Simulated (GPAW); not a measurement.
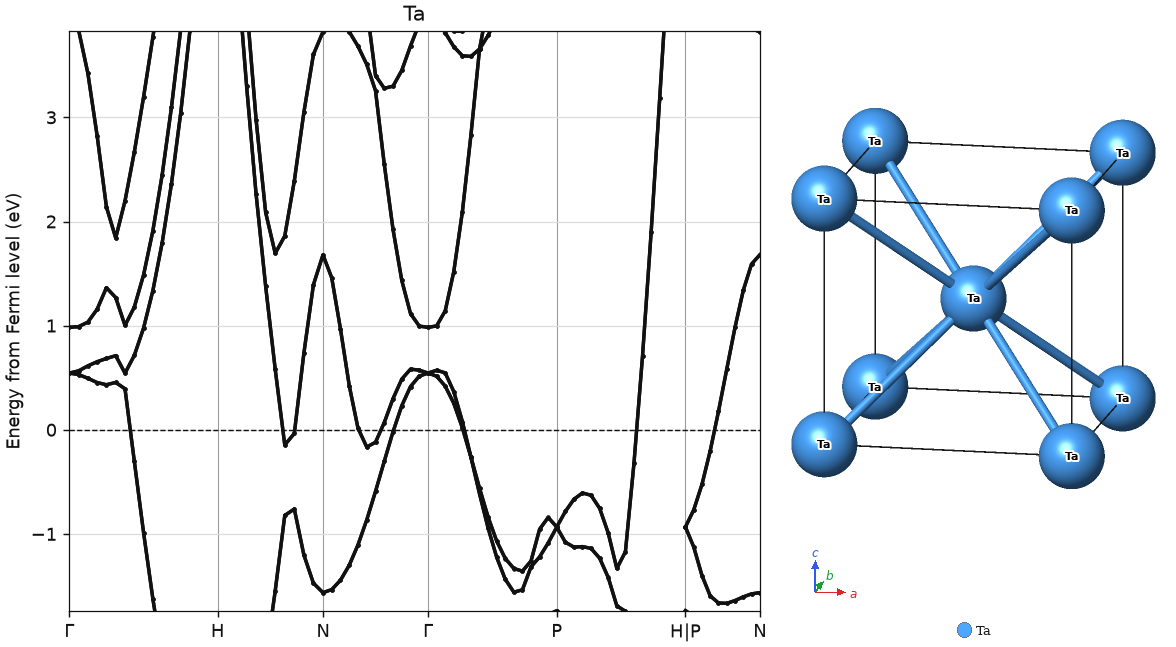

Band structure, beside the structure. Energies are counted from the Fermi level.

This input was run:

```python
import numpy as np
from ase import Atoms
from ase.dft.bandgap import bandgap
from ase.io import write
from ase.units import GPa
from gpaw import GPAW, PW, setup_paths
from gpaw.spinorbit import soc_eigenstates

setup_paths.insert(0, '.')

atoms = Atoms(['Ta'],
              cell=[[-1.65128, 1.65128, 1.65128],
                    [1.65128, -1.65128, 1.65128],
                    [1.65128, 1.65128, -1.65128]],
              scaled_positions=[[0.0, 0.0, 0.0]],
              pbc=True)

calc = GPAW(mode=PW(600),
            xc='PBEsol',
            kpts={'size': (11, 11, 11), 'gamma': True},
            occupations={'name': 'fermi-dirac', 'width': 0.05},
            nbands=15,
            convergence={'density': 1e-05, 'energy': 1e-05},
            maxiter=150,
            txt='gpaw.txt')
atoms.calc = calc
energy = atoms.get_potential_energy()
forces = atoms.get_forces()
stress = atoms.get_stress()
calc.write('gs.gpw')
write('result.traj', atoms)
print(f'Energy: {energy:.6f} eV')
print('Forces (eV/A):')
print(forces.round(4))
print('Stress (GPa):', (stress / GPa).round(3))
print('Fermi level:', round(calc.get_fermi_level(), 4), 'eV')
print(f'Gap: {bandgap(calc)[0]:.4f} eV, direct: {bandgap(calc, direct=True)[0]:.4f} eV')

path = atoms.cell.bandpath('GHNGPH,PN', npoints=80, eps=1e-4)
bs_calc = calc.fixed_density(kpts=path, symmetry='off', nbands=23,
                             convergence={'bands': 'CBM+6.0', 'eigenstates': 1e-6}, txt='bands.txt')
bs = bs_calc.band_structure()
bs.write('bs.json')
print(f'Gap on the path: {bandgap(bs_calc)[0]:.4f} eV')

soc = soc_eigenstates(bs_calc, theta=54.7, phi=45)
np.savetxt('soc_bands.dat', soc.eigenvalues(), fmt='%.4f')
mesh = soc_eigenstates('gs.gpw', theta=54.7, phi=45)
np.savetxt('soc_mesh.dat', mesh.eigenvalues(), fmt='%.4f')
print('Fermi level with spin-orbit coupling:', round(mesh.fermi_level, 4), 'eV')
```

System: bcc Ta, space group Im-3m (No. 229), 1 atom in the primitive cell.

GPAW; PBEsol, PAW data sets generated in the run's folder for this functional, spin-orbit coupling, no magnetisation, 11×11×11 k mesh, 600 eV cutoff, Fermi-Dirac smearing of 0.05 eV.

**Is there a gap at the Fermi level?**

A metal: bands cross the Fermi level along this path.

**Which levels at N lie nearest to the Fermi level?**

At N the nearest levels lie 1.56 eV below and 1.68 eV above the Fermi level.

Spin-orbit coupling was added after a scalar SCF, so levels and gaps hold it while energy, forces, pressure and moments don't. This program's spin-orbit splittings come out too wide for heavy elements. The cell is at −4 GPa in this functional. Bands are joined in order of energy, so crossings between the computed points show as kinks or gaps.

The PBEsol band structure behind this took 21 s on one thread of Arm Neoverse V2. The host was shared with other jobs, which can slow a run.
